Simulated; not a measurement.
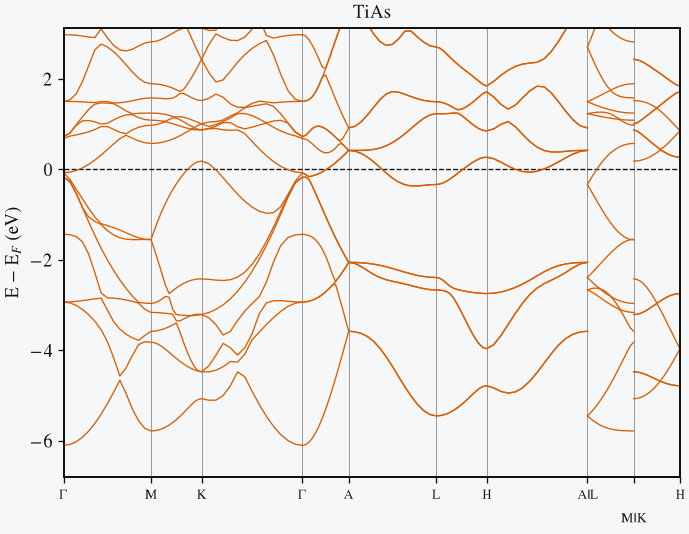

Band structure. Energies are counted from the Fermi level.

The material is NiAs-type TiAs, space group P6_3/mmc, 4 atoms in the cell; a = 3.680 Å, c = 6.024 Å (hexagonal axes).

Level of theory: PBEsol, Ti d U = 1 eV, built-in PAW, no spin polarisation, no spin-orbit coupling, 8×8×5 k mesh, 420 eV cutoff, Fermi-Dirac smearing of 0.05 eV.

Q: Is there a gap at the Fermi level?

A: A metal: 2 bands cross the Fermi level along this path.

Q: Which levels at H lie nearest to the Fermi level?

A: At H the nearest levels lie 2.75 eV below and 0.27 eV above the Fermi level.

Q: On which lines of the path do bands cross the Fermi level?

A: Bands cross the Fermi level on Γ–M, M–K, K–Γ, Γ–A, A–L, L–H, H–A and L–M, and not on K–H.

Spin-orbit coupling is left out, which matters for As. The PAW data sets were made with another functional. The cell is a database's computed one.

The PBEsol+U band structure behind this (4 atoms in its input) took 9.3 s on 2 threads of Arm Neoverse V1, with a peak memory of 0.57 GiB. The host was shared, and the program was a development build.
